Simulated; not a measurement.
System: GaAs (space group P6_3mc).

Computed with an electronic-structure code: plane-wave DFT, no spin polarisation; energies at scaled volumes of the given cell, shape and fractions fixed, counted from the fit's minimum, third-order Birch-Murnaghan fit. All runs: no spin polarisation.

k mesh 8×8×4; occupations Fermi–Dirac; smearing width 0.05 eV; potentials built-in PAW; wave cutoff 420 eV; density cutoff 1680 eV.

What does the calculation give for the energy against volume, with one curve for each functional? The cases: PBE + D3(BJ); BLYP + D4.

The fitted equilibrium volumes, smallest first, are PBE + D3(BJ) 22.846, BLYP + D4 22.872 Å³/atom. The fitted bulk moduli, smallest first, are BLYP + D4 65.3, PBE + D3(BJ) 67.2 GPa.

PBE + D3(BJ):
```json
{"volume (Å³/atom)": "21.38", "energy (meV/atom)": "22.51"}
{"volume (Å³/atom)": "21.83", "energy (meV/atom)": "10.30"}
{"volume (Å³/atom)": "22.29", "energy (meV/atom)": "3.00"}
{"volume (Å³/atom)": "22.74", "energy (meV/atom)": "0.09"}
{"volume (Å³/atom)": "23.20", "energy (meV/atom)": "1.10"}
{"volume (Å³/atom)": "23.65", "energy (meV/atom)": "5.58"}
{"volume (Å³/atom)": "24.11", "energy (meV/atom)": "13.12"}
```

BLYP + D4:
```json
{"volume (Å³/atom)": "21.38", "energy (meV/atom)": "22.86"}
{"volume (Å³/atom)": "21.83", "energy (meV/atom)": "10.61"}
{"volume (Å³/atom)": "22.29", "energy (meV/atom)": "3.21"}
{"volume (Å³/atom)": "22.74", "energy (meV/atom)": "0.14"}
{"volume (Å³/atom)": "23.20", "energy (meV/atom)": "0.92"}
{"volume (Å³/atom)": "23.65", "energy (meV/atom)": "5.06"}
{"volume (Å³/atom)": "24.11", "energy (meV/atom)": "12.18"}
```

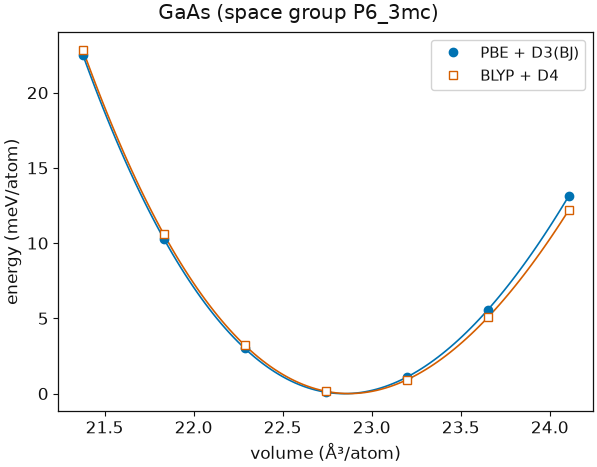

Note: the functional was run on potentials made for another functional (BLYP + D4); the atomic fractions, and in a volume scan the shape, are frozen while scaling, which makes layered, chain and framework solids too stiff.

Wall times with 4 atoms in the input: PBE+D3(BJ) single point (7 runs), 3.6 to 5.4 s each; BLYP+D4 single point (7 runs), 4.5 to 6.2 s each; PBE+D3(BJ) equation of state, 31 s; BLYP+D4 equation of state, 37 s. They ran on 2 threads of Arm Neoverse V1. Each time covers all that its run computed. The hosts were shared, and the program was a development build.
